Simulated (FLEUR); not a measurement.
## Nd: 5 runs along one coordinate

System: Nd (Fm-3m, 1 atom in the cell).
Method: Kohn-Sham DFT of a periodic cell, LDA, all-electron, no spin polarisation (FLEUR MaX-R8.1 (later development tree)).

The 5 runs differ only in the geometry, by an even scaling of the cell at fixed fractional positions. The structure derives from a Materials Project entry.

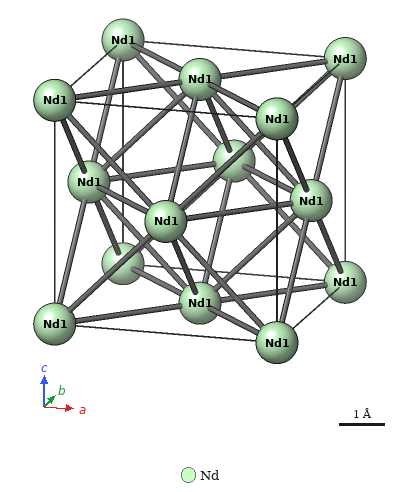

Figure 1. The structure of run 3 (ball-and-stick view of the cell 4 times as large as that of the calculation, set on its symmetry axes, seen slightly off an axis; atoms are numbered from 1 in the order of the input).

**Input of run 3**
```
<?xml version="1.0" encoding="UTF-8" standalone="no"?>
<fleurInput fleurInputVersion="0.39">
   <comment>
      Nd                                                                                                  
   </comment>
   <calculationSetup>
      <cutoffs Kmax="4.6" Gmax="14.3" GmaxXC="14.3" numbands="0"/>
      <scfLoop itmax="60" minDistance="0.00001" maxIterBroyd="15" imix="Anderson" alpha="0.05" precondParam="0.0" spinf="2.0" sdNocoIR="T"/>
      <coreElectrons ctail="T" frcor="F" kcrel="0" coretail_lmax="0"/>
      <xcFunctional name="vwn" relativisticCorrections="F"/>
      <magnetism jspins="1"/>
      <soc l_soc="F" theta="0.0" phi="0.0" spav="F"/>
      <expertModes spex="0" secvar="F"/>
      <geometryOptimization l_f="F" forcealpha="1.0" forcemix="BFGS" epsdisp="0.00001" epsforce="0.00001"/>
      <ldaU l_linMix="F" mixParam="0.05" spinf="1.0"/>
   </calculationSetup>
   <cell>
      <bzIntegration valenceElectrons="14.0" mode="hist" fermiSmearingEnergy="0.00183747">
         <kPointListSelection listName="default-1"/>
         <!-- k-points included here -->
         <xi:include xmlns:xi="http://www.w3.org/2001/XInclude" href="kpts.xml"> </xi:include>
      </bzIntegration>
      <!-- symmetry operations included here -->
      <xi:include xmlns:xi="http://www.w3.org/2001/XInclude" href="sym.xml"> </xi:include>
      <bulkLattice scale="1.0000000000">
         <bravaisMatrix>
            <row-1>    0.0000000000000000     4.9225862283815687     4.9225862283815687</row-1>
            <row-2>    4.9225862283815687     0.0000000000000000     4.9225862283815687</row-2>
            <row-3>    4.9225862283815687     4.9225862283815687     0.0000000000000000</row-3>
         </bravaisMatrix>
      </bulkLattice>
   </cell>
   <atomSpecies>
      <species name="Neodymium (Nd)" element="Nd" atomicNumber="60">
         <mtSphere radius="2.66" gridPoints="879" logIncrement="0.015"/>
         <atomicCutoffs lmax="11" lnonsphr="8"/>
         <electronConfig flipSpins="F">
            <coreConfig>(1s1/2) (2s1/2) (2p1/2) (2p3/2) (3s1/2) (3p1/2) (3p3/2) (4s1/2) (3d3/2) (3d5/2) (4p1/2) (4p3/2) (4d3/2) (4d5/2)</coreConfig>
            <valenceConfig>(5s1/2) (5p1/2) (5p3/2) (6s1/2) (4f5/2) (4f7/2)</valenceConfig>
            <stateOccupation state="(4f5/2)" spinUp="0.857143" spinDown="0.857143"/>
            <stateOccupation state="(4f7/2)" spinUp="1.142857" spinDown="1.142857"/>
         </electronConfig>
         <energyParameters s="6" p="5" d="5" f="4"/>
         <lo type="SCLO" l="0" n="5" eDeriv="0"/>
         <lo type="HELO" l="1" n="6" eDeriv="0"/>
         <lo type="HELO" l="1" n="6" eDeriv="1"/>
         <lo type="SCLO" l="2" n="5" eDeriv="2"/>
         <lo type="SCLO" l="3" n="4" eDeriv="2"/>
      </species>
   </atomSpecies>
   <atomGroups>
      <atomGroup species="Neodymium (Nd)">
         <relPos label="                   1">.0000000000 .0000000000 .0000000000</relPos>
         <force calculate="T" relaxXYZ="TTT"/>
      </atomGroup>
   </atomGroups>
   <output dos="F" band="F" slice="F">
      <checks vchk="F" cdinf="F"/>
      <bandDOS minEnergy="-.5*Htr" maxEnergy="0.5*Htr" sigma="0.015" storeEVData="T"/>
      <vacuumDOS vacdos="F" integ="F" star="F" nstars="0" locx1="0.0" locy1="0.0" locx2="0.0" locy2="0.0" nstm="0" tworkf="0.0"/>
      <unfoldingBand unfoldBand="F" supercellX="1" supercellY="1" supercellZ="1"/>
      <plotting iplot="0" polar="F">
         <plot TwoD="T" vec1="  1.0  0.0  0.0" vec2="  0.0  1.0  0.0" vec3="  0.0  0.0  1.0" zero="  0.0  0.0  0.0" file="plot"/>
      </plotting>
      <chargeDensitySlicing numkpt="0" minEigenval="0.0" maxEigenval="0.0" nnne="0" pallst="F"/>
      <specialOutput eonly="F"/>
      <moessbauerParams electricFieldGradient="T" isomerShift="T" coreHyperfine="T" valenceHyperfine="T"/>
      <magneticCircularDichroism mcd="F" energyLo="-10.0" energyUp="0.0"/>
   </output>
  <!-- We include the file relax.xml here to enable relaxations (see documentation) -->
  <xi:include xmlns:xi="http://www.w3.org/2001/XInclude" href="relax.xml"> <xi:fallback/> </xi:include>
</fleurInput>
```

Command:
```bash
inpgen -f crystal.txt -profile fastHighL; fleur_MPI
```

Lattice vectors (Å) and fractional positions of run 3:
```
   0.000000    2.604920    2.604920
   2.604920    0.000000    2.604920
   2.604920    2.604920    0.000000
Nd  0.000000  0.000000  0.000000
```

Run 4 has the same physical settings and fractional positions; its lattice vectors (Å) are:
```
   0.000000    2.639200    2.639200
   2.639200    0.000000    2.639200
   2.639200    2.639200    0.000000
```

**Results, with one run withheld**

| run | volume per atom (Å³) | free energy per atom, from the lowest run given (meV) |
| --- | --- | --- |
| 1 | 33.231 | 0.00 |
| 2 | 33.938 | 47.21 |
| 3 | 35.352 | 140.82 |
| 4 | 36.766 | ? |
| 5 | 37.473 | 278.76 |

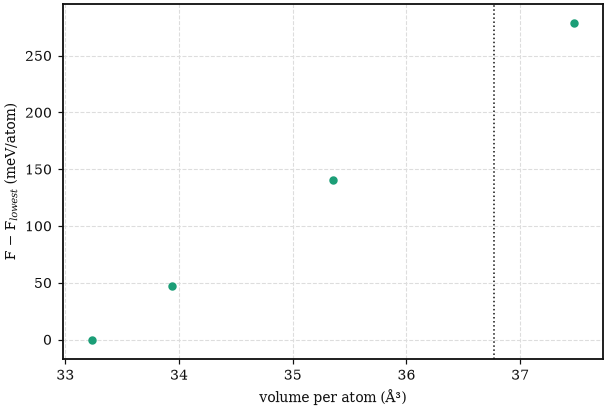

Figure 2. Free energy per atom of the runs given; the dotted line marks run 4.

Fit the runs given and predict run 4.

A quadratic polynomial in V^(−2/3) (the Birch–Murnaghan form), fitted to the 4 runs given, misses them by at most 0.01 meV per atom. With x = V^(−2/3) − 0.09357 Å⁻², it reads F = 113.52 − 36998 x + 3.9954e+05 x² (meV per atom). At run 4 it gives 233.17 meV per atom, and the run itself gives 233.14. The fit has no minimum inside this range.

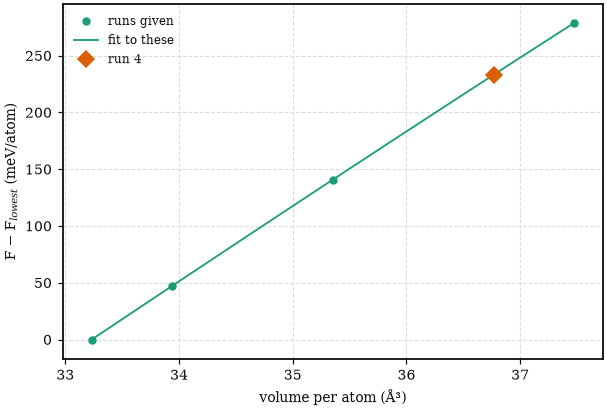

Figure 3. The fit and the withheld run.

**Output (run 4)**
```
Welcome to FLEUR        (www.flapw.de)
      MaX-Release 8.1          (www.max-centre.eu)

 ========== k-point set info ==========
 Selected k-point list: default-1
 k-point list type: mesh
 11 x 11 x 11
 Number of k points: 56

 ------------Calculation Setup---------------------------
 Number of MPI-tasks      :            1
 Number of PE/node        :            1
 Number of OMP-threads    :            1
 Most efficient MPI parallelization for:
           1           2           4           7           8          14          28          56
 Additional eigenvalue parallelization possible
 Number of basis functions:          455
 Approximate size of matrices (H+S) per k-point:         0.003 GB
 --------------------------------------------------------

 Iteration:     1   Distance:      72.94568830 me/bohr^3

 Iteration:     2   Distance:      42.70395547 me/bohr^3

 Iteration:     3   Distance:      43.42816155 me/bohr^3

 Iteration:     4   Distance:      22.46854629 me/bohr^3

 Iteration:     5   Distance:      38.50057859 me/bohr^3

 Iteration:     6   Distance:       4.01753740 me/bohr^3

 Iteration:     7   Distance:       4.86373273 me/bohr^3

 Iteration:     8   Distance:       1.93768062 me/bohr^3

 Iteration:     9   Distance:       1.50139030 me/bohr^3

 Iteration:    10   Distance:       1.10289189 me/bohr^3

 Iteration:    11   Distance:       0.39182852 me/bohr^3

 Iteration:    12   Distance:       0.19573755 me/bohr^3

 Iteration:    13   Distance:       0.08128241 me/bohr^3

 Iteration:    14   Distance:       0.05479067 me/bohr^3

 Iteration:    15   Distance:       0.01402042 me/bohr^3

 Iteration:    16   Distance:       0.00582570 me/bohr^3

 Iteration:    17   Distance:       0.00522174 me/bohr^3

 Iteration:    18   Distance:       0.00108328 me/bohr^3

 Iteration:    19   Distance:       0.00012594 me/bohr^3

 Iteration:    20   Distance:       0.00005793 me/bohr^3

 Iteration:    21   Distance:       0.00010524 me/bohr^3

 Iteration:    22   Distance:       0.00000742 me/bohr^3

 ********************************************************************
 Run finished successfully
 Stop message:
   all done
 ********************************************************************
```

Notes: Settings noted for this run: volume scaled by 1.0. The f shell of Nd is treated without spin polarisation, U or localised f states, so volume, moduli and energies can differ much from those of the real material.

Run times: 5 timed runs behind this (LDA equation of state) took 45 to 56 s of wall time each (median 51 s), on one thread of Arm Neoverse V2. The hosts were shared with other jobs, which can slow a run.
